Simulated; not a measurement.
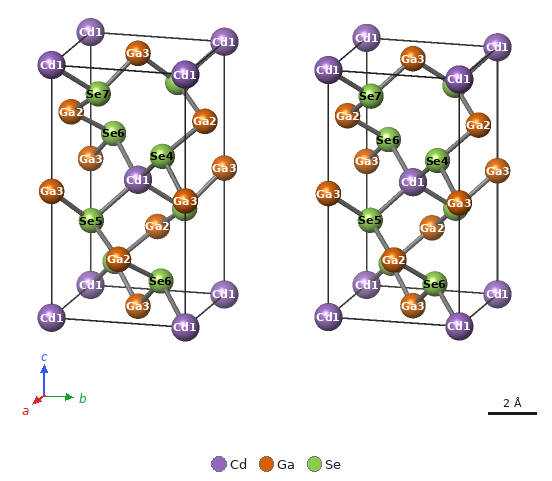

Two geometries of crystalline CdGa₂Se₄ (built on the measured structure type), drawn at one scale. One is the start of a relaxation, the other its converged end. The picture is a ball-and-stick view of the conventional cell (2 times the calculation's cell), seen slightly off an axis. Lengths and directions refer to the drawn axes.

All numbers below come from DFT, PBE, plane waves, PAW. Settings: plane-wave cutoff 420 eV; k-point mesh 6 × 6 × 6; occupations fermi dirac; smearing width 0.02 eV; no spin polarisation; cell and atoms relaxed; force threshold 0.005 eV/Å.

Question: Which one is relaxed?

Answer: The left one is the relaxed one. After 4 accepted moves (5 points after the start) the energy has fallen by 90.4 meV per atom. The largest force component goes from 1.2 to 0.00046 eV/Å. Pressure: 6.60 GPa at the start and −0.01 GPa at the end. The SCF was repeated once at an unchanged geometry on a basis and grid sized afresh for the cell, which shifted the energy by 0.3 meV per atom at most. The largest moves relative to the cell, 0.16 Å, are those of Se4, Se5, Se6 and Se7. Se5 goes along [0 −3 −1]. Ga and Cd stay in place. The drawn cell changes as follows: a = b 5.743 → 5.868 Å (+2.2 %), c 10.730 → 10.979 Å (+2.3 %); the volume changes by +6.8 %. Among the contacts that change: Cd1–Se4 2.497 → 2.684 Å, Ga2–Se4 2.370 → 2.455 Å, Ga3–Se4 2.430 → 2.455 Å. Among the angles between lasting bonds that change: Se4–Ga3–Se6 109.9° → 103.9°, Se4–Ga2–Se6 114.2° → 119.8°, Cd1–Se6–Ga2 107.6° → 102.7°. The space group stays I-4 (No. 82).

Time and hardware: the PBE relaxation behind this (7 atoms in its input) took 35 s on 4 threads of Intel Xeon Platinum 8375C (Ice Lake), with a peak memory of 0.87 GiB. Command: `dft run input.yaml --threads 4 --pin off --max-ram 7372MiB --backend cpu --events-out ev --progress --plain --runs-dir out`. The host was shared, and the program was a development build.
